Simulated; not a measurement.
Single-point calculation of Li2O

The run: single-point calculation of Li2O (3 atoms in the cell). Method and program: DFT PBE, scalar-relativistic, plane waves, PAW, no spin polarisation.

The structure derives from an entry of the Crystallography Open Database. It belongs to a series of runs on one base structure; here: volume × 0.91. Figures and captions count atoms from 1; the log counts them from 0 in places.

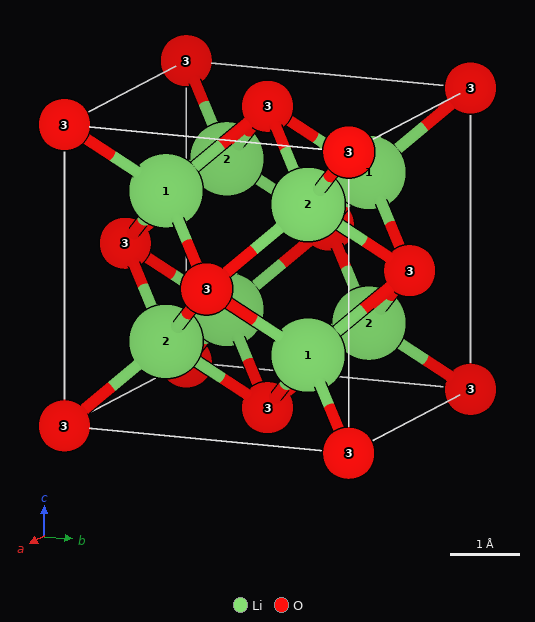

Figure 1. The input geometry (ball-and-stick view of the cell 4 times as large as that of the calculation, set on its symmetry axes, seen slightly off an axis; atoms are numbered from 1 in the order of the input). An atom can appear more than once, as a periodic image.

**The input**
```yaml
crystal:
  lattice:
    - [0.0, 2.2414421315, 2.2414421315]
    - [2.2414421315, 0.0, 2.2414421315]
    - [2.2414421315, 2.2414421315, 0.0]
  atoms:
    - { symbol: Li, position: [0.25, 0.25, 0.25] }
    - { symbol: Li, position: [0.75, 0.75, 0.75] }
    - { symbol: O, position: [0.0, 0.0, 0.0] }
basis:
  ecutwfc: 420
kpoints:
  mp_grid: { grid: [8, 8, 8] }
hamiltonian:
  xc: pbe
scf:
  occupations: { method: gaussian, width: 0.02 }
output:
  forces: true
  stress: true
  eigenvalues: true
```

Run on 1 thread of Arm Neoverse V1, 112 GiB of memory available, shared host.

Command:
```bash
dft run input.yaml --threads 1 --pin off --max-ram 2560MiB --backend cpu --events-out ev --progress --plain --runs-dir out
```

**Output**
```
Engine: dft, aarch64-unknown-linux-gnu
Pseudopotentials: kind: paw
Pseudopotential: Li, paw, valence charge 3, recommended cutoff 420 eV (normal), Li.paw
Pseudopotential: O, paw, valence charge 6, recommended cutoff 420 eV (normal), O.paw
Functional definition: PBE
  parameter kappa = 0.804
  parameter beta = 0.06672455060314922
  exchange = pbe_x(kappa = kappa, mu = beta*pi^2/3)
  correlation = pbe_c(beta = beta)
Crystal: 3 atoms, lattice volume = 22.522 Å³
Basis set: ecut = 420 eV, 459 PW (Γ), exchange–correlation on 48×48×48 points (8 copies of the dense FFT grid, shifted against one another)
Bands: 10, of which v1, the nominal top of the filled ones, is band 6 counted from 1 (5 counted from 0)
Symmetry: 48 space group operations
Space group: Fm-3m (ITA 225), of the structure as read, at distance tolerance 2.8e-5 Å
k-points: 29 of 512
Non-local potential: Li, projectors of the file, l = 0: 3, l = 1: 2, l = 2: 1
Non-local potential: O, projectors of the file, l = 0: 2, l = 1: 2, l = 2: 1
PAW form: soft (Blöchl's): semilocal exchange-correlation on the pseudo side does not see the compensation charge
PAW one-centre angular grid: Li, 110 points (default); XC on 64 Gauss nodes
PAW one-centre angular grid: O, 110 points (default); XC on 64 Gauss nodes
Initial density: superposition of atomic densities (neutral atoms: chi_scale 0, normalization atom), corrected by the library's trained network
Initial wavefunctions: pseudopotential atomic-orbital guess
Functional: x = pbe(κ = 0.804, μ = 0.2195149727645171), c = pbe(β = 0.06672455060314922)
SCF iter   1: F=—  HF=-979.804899 eV  |F-HF|=—  |Δ(HF+E_count)|=         —  Δρ=5.93e-4  dr2=2.16e-5  ethr=1.77e-3  ⟨swp⟩=5.5  Hψ=1656  notcnv=0
preconditioner: auto → none  [insulator: Δε(μ)=5.155 eV  Ē_g=16.742 eV  σ=0.020 eV  W_gap=1.00  n_scr=8 (ndim 8)  ℏωp=22.1 eV  f_vac=0.000  D(μ)=0.00/eV (n_scr^D=0)  ε∞_Penn≈2.7]
SCF iter   2: F=—  HF=-979.804840 eV  |F-HF|=—  |Δ(HF+E_count)|=   5.94e-5  Δρ=7.08e-4  dr2=9.40e-5  ethr=1.80e-7  ⟨swp⟩=2.0  Hψ=660  notcnv=0
SCF iter   3: F=—  HF=-979.804841 eV  |F-HF|=—  |Δ(HF+E_count)|=   1.74e-6  Δρ=2.95e-4  dr2=1.59e-5  ethr=1.80e-7  ⟨swp⟩=2.0  Hψ=403  notcnv=0
SCF iter   4: F=—  HF=-979.804849 eV  |F-HF|=—  |Δ(HF+E_count)|=   7.84e-6  Δρ=8.44e-5  dr2=9.14e-7  ethr=1.33e-7  ⟨swp⟩=2.0  Hψ=391  notcnv=0
SCF iter   5: F=—  HF=-979.804849 eV  |F-HF|=—  |Δ(HF+E_count)|=   1.18e-7  Δρ=2.69e-5  dr2=1.18e-7  ethr=7.62e-9  ⟨swp⟩=1.7  Hψ=348  notcnv=0
SCF iter   6: F=-979.804849 eV  HF=-979.804849 eV  |F-HF|=1.15e-8  |Δ(HF+E_count)|=   2.40e-8  Δρ=9.08e-6  dr2=1.47e-8  ethr=8.33e-10  ⟨swp⟩=3.1  Hψ=702  notcnv=0
SCF 1 converged in 6 iterations: F = -979.804849 eV  dr2 = 1.47e-8
  greatest PAW one-centre occupation: 1.000 electrons in one spin orbital (limit 2), on the Li atom at site 1 (counted from 0), in its partial waves of l = 0
SCF converged after 6 iterations
Free energy (F): -979.804849 eV
Harris-Foulkes:  -979.804849 eV  (|F-HF|=1.15e-8)
Internal energy: -979.804849 eV  (E = F + TS)
E sigma→0 (E₀):  -979.804849 eV
Fermi energy:    6.164529 eV
--- Per-component energies (eV) ---
  E_band       = -165.958923
  E_kinetic    = 225.036026
  E_local      = -546.851166  (includes V_loc(G=0)·N_el)
  E_nonlocal   = -17.780954
  E_hartree    = 180.354534
  E_xc         = -98.196478
  E_vxc        = -125.726780  (∫ρ·V_xc dr)
  E_paw        = -200.497751  (= ΣΔE_a)
  E_vpaw       = -61.345226  (= ΣTr[D̂ρ^β])
  E_aug_tail   = 0.002492  (compensation charges beyond the density's cutoff)
  E_ewald      = -521.871551
  E_smearing   = -0.000000  (= −TS)
  E_closure    = 0.000000  (closes the sum)
  Σ components = -979.804849   (vs F -979.804849, Δ=0.00e0)
--- Forces (eV/Å), atoms counted from 1 ---
  atom   1  Li    -0.00000000    -0.00000000     0.00000000
  atom   2  Li    -0.00000000     0.00000000    -0.00000000
  atom   3  O     -0.00000000     0.00000000     0.00000000
  max |Σ_I F_I| component: 1.20e-16 eV/Å
--- Stress (GPa, compression-positive) ---
        8.981039      -0.000000       0.000000
       -0.000000       8.981039      -0.000000
        0.000000      -0.000000       8.981039
  P = ⅓ Tr σ = 8.9810 GPa (89.810 kbar)
--- Band table (eV; the first three rows and the last of 29) ---
  k-point 0: bands = ["-39.2131", "-38.7750", "-12.0074", "3.5815", "3.5815", "3.5815", "9.5396", "16.0487", "16.0487", "16.0487"]
  k-point 1: bands = ["-39.1934", "-38.7890", "-11.9774", "3.0383", "3.5012", "3.5012", "9.9460", "16.1277", "16.2861", "16.2861"]
  k-point 2: bands = ["-39.1390", "-38.8300", "-11.9005", "1.9161", "3.3189", "3.3189", "10.9404", "16.0308", "16.5632", "16.5632"]
  k-point 28: bands = ["-38.9675", "-38.9675", "-11.7243", "1.5466", "1.9840", "1.9840", "11.1018", "14.7166", "18.7628", "18.7628"]
```

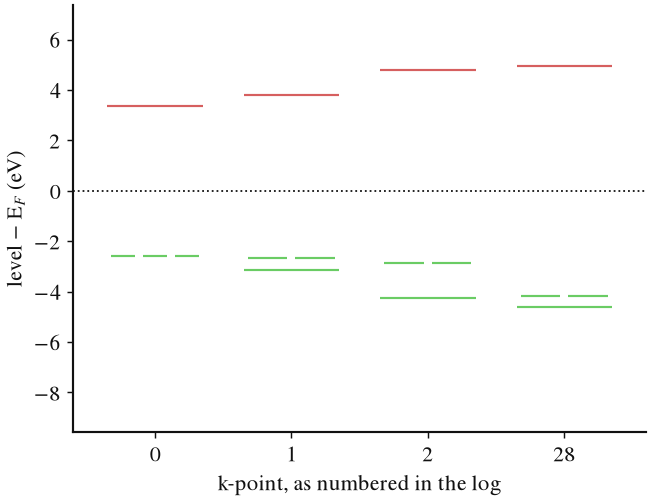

Figure 2. Kohn–Sham levels near the Fermi level (dotted) at the few k-points that the log prints; levels within 0.02 eV of each other stand side by side. Among these points the highest filled and lowest empty levels are 5.96 eV apart; the gap on the full mesh, 5.17 eV, has an edge at a point that isn't printed.

**Key numbers**

```csv
quantity,value
outcome,converged
space group (tolerance 0.01 Å),Fm-3m (225)
electrons treated,12
free energy,−979.8048 eV
Fermi energy,6.165 eV
gap on the k-point mesh,5.17 eV
pressure,8.98 GPa
largest force (length of the vector),under 0.001 eV/Å
wall time,0.74 s
peak memory,0.25 GiB
```

The cell is under a pressure of 9.0 GPa at this level, so it is not at its equilibrium volume.
